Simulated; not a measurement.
Consider CdTe.

Input file:

```
crystal:
  lattice:
    - [0.0, 3.205, 3.205]
    - [3.205, 0.0, 3.205]
    - [3.205, 3.205, 0.0]
  atoms:
    - { symbol: Cd, position: [0.0, 0.0, 0.0] }
    - { symbol: Te, position: [0.7148985959, 0.7148985959, 0.6858196407] }
basis:
  ecutwfc: 500
kpoints:
  mp_grid: { grid: [8, 8, 8] }
hamiltonian:
  xc: r2scan
scf:
  occupations: { method: gaussian, width: 0.05 }
output:
  forces: true
  stress: true
  eigenvalues: true
  write_density: true
  write_potential: true
  elf: true
  volumetric_format: npy
```

Launched as:

```sh
dft run input.yaml --threads 1 --pin off --max-ram 2560MiB --backend cpu --events-out ev --progress --plain --runs-dir out
```

Below, planes, directions and counts refer to the conventional cell (a = 7.85 Å, b = 4.53 Å, c = 4.53 Å, α = 90.00°, β = 125.26°, γ = 90.00°).

Space group Cm; changed on purpose from its base cell (atom 2 (Te) moved by (-0.450, -0.225) A along [1 1 0] and z); not relaxed (largest force 1.2 eV/Å); computed pressure about 6 GPa in this cell.

These are results of an electronic-structure code, DFT r2SCAN, scalar-relativistic, plane waves, PAW, not measurements.

Q: Predict the valence pseudo-density and electron localisation function between the atoms.

A: Cd–Te (2.58 Å): ρ at the midpoint is about 0.5 e/Å³; the ELF is about 0.45 at the midpoint.
Cd–Te (2.69 Å): ρ at the midpoint is about 0.42 e/Å³; the ELF is about 0.50 at the midpoint.

Q: Does the calculation make it a metal, or give it a gap?

A: It is gapped, with a Kohn–Sham gap of 1.4 eV on the k-point mesh (the band edges may lie off the mesh, which would make the gap smaller).

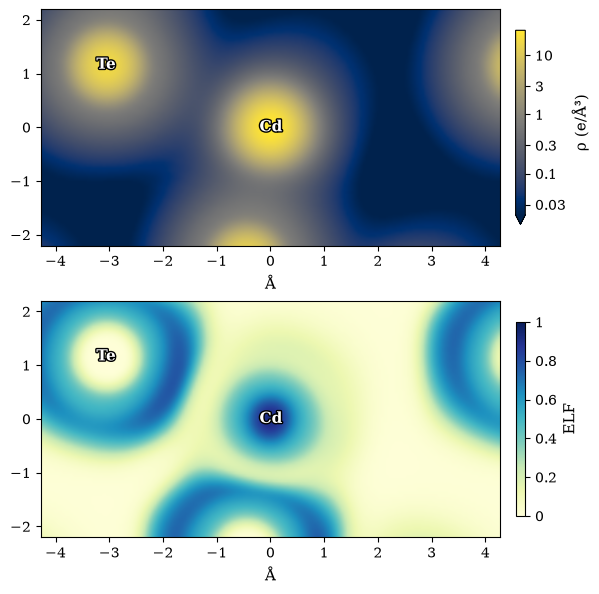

Computed valence pseudo-density and electron localisation function on the (010) plane of the conventional cell, in this order. 

Core electrons are frozen (PAW), and the valence fields are smoothed inside the atomic spheres.

Run time: the r2SCAN single point behind this (2 atoms in its input) took 61 s of wall time on one thread of Intel Xeon Platinum 8259CL (Skylake/Cascade Lake), with a peak memory of 0.76 GiB. The host was shared, and the program was a development build.
